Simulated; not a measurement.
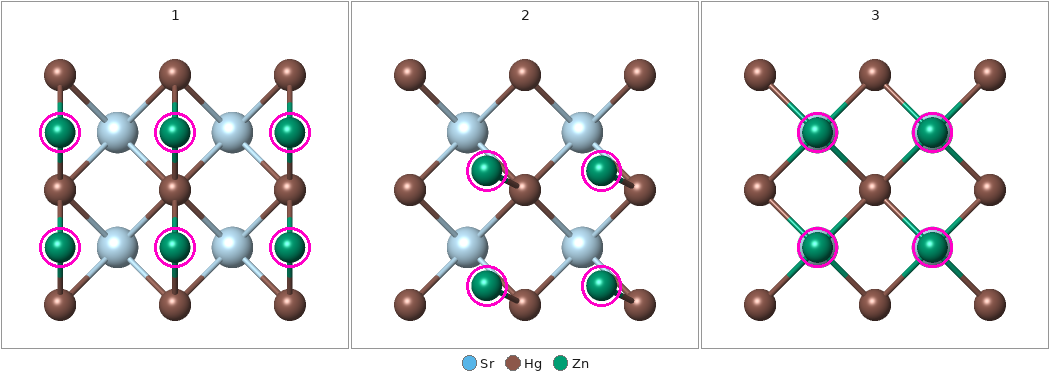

Zn on a SrHg(100) slab cut from the Pm-3m phase (4 atoms of substrate and one adsorbate in a 1 × 1 cell). One Zn atom a 1 × 1 cell is placed over a mesh of places on the rigid (1 0 0) surface, and only its height is relaxed. Places are given modulo a cell vector. The map is drawn in real space over the plane of the surface. The scan uses a 6 × 6 grid. Energies: eV, counted from the lowest grid point. With one adsorbate in each 1 × 1 cell, its nearest image is 4.0 Å away, so neighbouring adsorbates interact. Theory: DFT PBE, scalar-relativistic, plane waves, PAW.

The numbered pictures are structures from this grid. Rings mark the moved atoms.

Question: Rank them by energy, lowest first.

Answer: 3, at a fourfold hollow over a second-layer Sr atom, (3/6, 3/6) of the cell vectors: 0.000 eV; 1, at a bridge site between two Hg atoms, (0/6, 3/6) of the cell vectors: 0.230 eV; 2, at (4/6, 1/6) of the cell vectors [nearest 1 Hg at 2.64 Å]: 0.439 eV.

The map, with the structures marked:

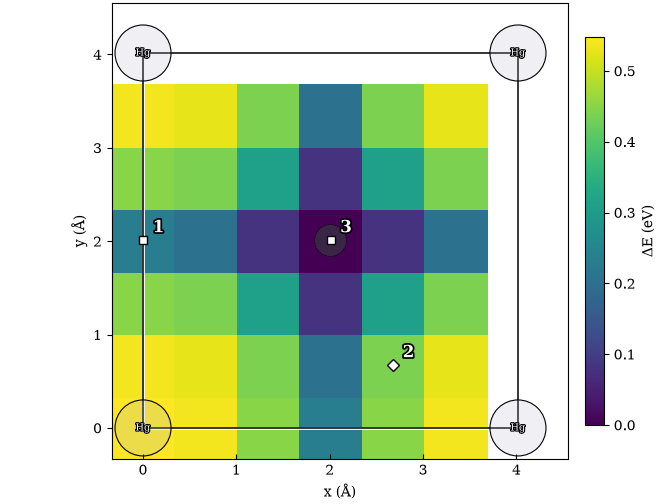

The picture shows one coloured cell a grid point, labelled circles for the atoms of the top layer and small ones for the second layer, the outline of one cell of the plane.
